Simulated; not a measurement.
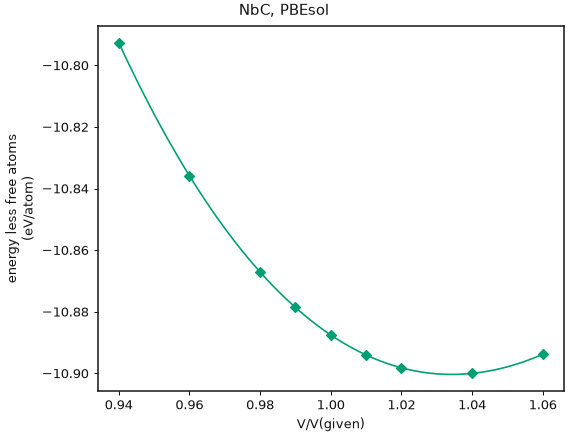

Plotted: energy less free atoms against V/V(given) for NbC, space group Fm-3m (No. 225).

Starting cell:
```cif
data_structure
_symmetry_space_group_name_H-M 'P 1'
_symmetry_Int_Tables_number 1
_cell_length_a 3.1113
_cell_length_b 3.1113
_cell_length_c 3.1113
_cell_angle_alpha 60.000
_cell_angle_beta 60.000
_cell_angle_gamma 60.000
_cell_volume 21.30
loop_
_atom_site_label
_atom_site_type_symbol
_atom_site_fract_x
_atom_site_fract_y
_atom_site_fract_z
_atom_site_occupancy
Nb1 Nb 0.00000 0.00000 0.00000 1
C1 C 0.50000 0.50000 0.50000 1
```

Method: periodic Kohn-Sham DFT of a crystal at fixed atoms, scaled to the stated factor times the given cell; pressure positive in compression, energy less spherical unpolarised free atoms. Level: PBEsol.

method all-electron LAPW; relativity scalar; k mesh 14×14×14; occupations Fermi–Dirac; smearing width 0.05 eV; basis error target 1 (meV/atom); nucleus Gaussian.

V(given) is 10.65 Å³/atom.

From this curve and the settings, what does the calculation give for the pressure at the same points?

The pressure falls from 37.3 GPa at V/V(given) 0.94 to −7.5 GPa at 1.06, and changes sign near 1.03.

```tsv
V/V(given)	pressure (GPa)
0.94	37.3
0.96	27.9
0.98	19.3
0.99	15.3
1.00	11.6
1.01	8.0
1.02	4.6
1.04	-1.7
1.06	-7.5
```

Run times: 9 timed runs behind this (inputs of 2 atoms) needed 9.6 to 12 s of wall time each (median 11 s), on one thread of AMD EPYC 9R45 (Zen 5). Launch command: `dft run input.yaml --threads 1 --pin off --max-ram 3072MiB --backend cpu --events-out ev --progress --plain --runs-dir out`. The hosts were shared, so the times are rough. The program was a development build.
